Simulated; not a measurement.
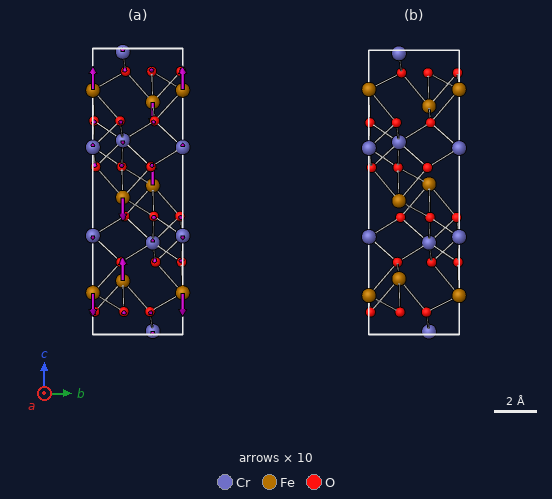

The structure of solid CrFeO3 (built on the database type) before (left) and after (right) a relaxation, at one scale. The purple arrows give the displacements (the part carried along by the change of the cell is left out), 10 times their true length.

The picture is a ball-and-stick view of the conventional cell (3 times the calculation's cell), seen along the a axis. Lengths and directions refer to the drawn axes.

Case: structure reported for this formula (R-3, No. 148).

All numbers below come from DFT PBE, scalar-relativistic, plane waves, PAW.

The input:
```yaml
crystal:
  lattice:
    - [2.502006896, 1.4445343549, 4.603722935]
    - [-2.502006896, 1.4445343549, 4.603722935]
    - [0.0, -2.8890687099, 4.603722935]
  atoms:
    - { symbol: Cr, position: [0.6546897351, 0.6546897351, 0.6546897351], spin: 2.29 }
    - { symbol: Cr, position: [0.3453102649, 0.3453102649, 0.3453102649], spin: 2.29 }
    - { symbol: Fe, position: [0.8541348918, 0.8541348918, 0.8541348918], spin: 3.6 }
    - { symbol: Fe, position: [0.1458651082, 0.1458651082, 0.1458651082], spin: 3.6 }
    - { symbol: O, position: [0.7355459809, 0.059715787, 0.4453474954] }
    - { symbol: O, position: [0.059715787, 0.4453474954, 0.7355459809] }
    - { symbol: O, position: [0.4453474954, 0.7355459809, 0.059715787] }
    - { symbol: O, position: [0.2644540191, 0.940284213, 0.5546525046] }
    - { symbol: O, position: [0.940284213, 0.5546525046, 0.2644540191] }
    - { symbol: O, position: [0.5546525046, 0.2644540191, 0.940284213] }
basis:
  ecutwfc: 420
kpoints:
  mp_grid: { grid: [12, 12, 12] }
hamiltonian:
  xc: pbe
scf:
  occupations: { method: gaussian, width: 0.1 }
output:
  forces: true
  stress: true
  eigenvalues: true
  populations: true
  write_density: true
  write_potential: true
  elf: true
  volumetric_format: npy
magnetization:
  spin_polarized: true
relax:
  adjacent_minimum: "off"
  f_tol: 0.01
  max_steps: 80
  cell: { stress_tol: 0.05 }
```

Run as
```bash
dft run input.yaml --threads 1 --pin off --max-ram 2560MiB --backend cpu --events-out ev --progress --plain --runs-dir out
```

Question: What changed between the two?

Answer: The largest moves relative to the cell, 0.12 Å, are those of Fe3 and Fe4. Fe4 goes along −c. By element the largest moves are Fe 0.12 Å, O 0.02 Å, Cr 0.02 Å. The drawn cell changes as follows: a = b 5.004 → 5.027 Å (+0.5 %), c 13.811 → 13.716 Å (−0.7 %); the volume changes by +0.2 %. Among the contacts that change: Fe3–O5 2.135 → 2.241 Å, Fe3–O10 1.996 → 1.951 Å, Cr1–O5 1.997 → 1.983 Å. Bond angles that change, for instance: O5–Fe4–O10 163.1° → 158.3°, O5–Fe4–O6 101.0° → 104.3°, O8–Fe4–O9 77.2° → 74.2°. The space group stays R-3 (No. 148). Over 8 accepted moves (10 points after the start) the energy falls by 8.5 meV per atom. Largest force component: 0.55 eV/Å at the start, 0.00098 eV/Å at the end. Pressure: −0.27 GPa at the start and −0.01 GPa at the end. At 2 points the geometry stayed and the basis and grid were re-selected for the new cell (energy shift of 0.1 meV per atom at most each time). The program noted that the starting moments weren't kept. The run took 34 min on 1 thread of Intel(R) Xeon(R) 6975P-C (Granite Rapids), on a shared host, peak memory 2.4 GiB.
